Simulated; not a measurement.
System: TaC, space group Fm-3m (No. 225).

The given structure:
```cif
data_structure
_symmetry_space_group_name_H-M 'P 1'
_symmetry_Int_Tables_number 1
_cell_length_a 3.1438
_cell_length_b 3.1438
_cell_length_c 3.1438
_cell_angle_alpha 60.000
_cell_angle_beta 60.000
_cell_angle_gamma 60.000
_cell_volume 21.97
loop_
_atom_site_label
_atom_site_type_symbol
_atom_site_fract_x
_atom_site_fract_y
_atom_site_fract_z
_atom_site_occupancy
Ta1 Ta 0.00000 0.00000 0.00000 1
C1 C 0.50000 0.50000 0.50000 1
```

Calculation: plane-wave DFT, no spin polarisation; energies at scaled volumes of the given cell, shape and fractions fixed, counted from the fit's minimum, third-order Birch-Murnaghan fit. Level: LDA.

- k mesh: 10×10×10
- occupations: Fermi–Dirac
- smearing width: 0.05 eV
- potentials: JTH PAW LDA
- wave cutoff: 1290 eV
- density cutoff: 6450 eV

Predict the energy and pressure against volume. The volume takes the values 10.33, 10.55, 10.77, 10.99, 11.21, 11.42, 11.64 Å³/atom.

A third-order Birch–Murnaghan fit gives V0 = 10.73 Å³/atom, B0 = 360 GPa and B′ = 4.2. The energy is 18.48 meV/atom at volume 10.33 Å³/atom and 75.43 meV/atom at 11.64 Å³/atom; the lowest computed point is at volume 10.77 Å³/atom (0.11 meV/atom), and no other minimum shows. The pressure falls from 15.06 GPa at volume 10.33 Å³/atom to −24.70 GPa at 11.64 Å³/atom, and changes sign near 10.73 Å³/atom.

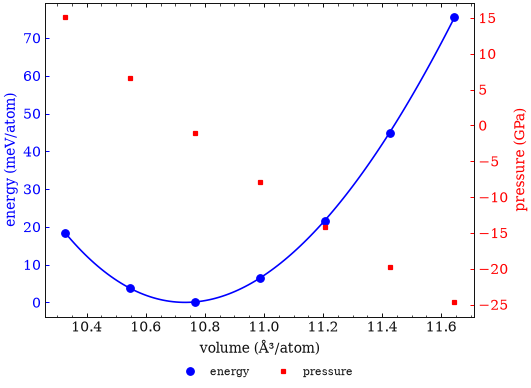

Time and hardware: the LDA equation of state behind this (2 atoms in its input) took 13 s of wall time on 2 threads of Arm Neoverse V2. The host was shared with other jobs. The program was a development build.
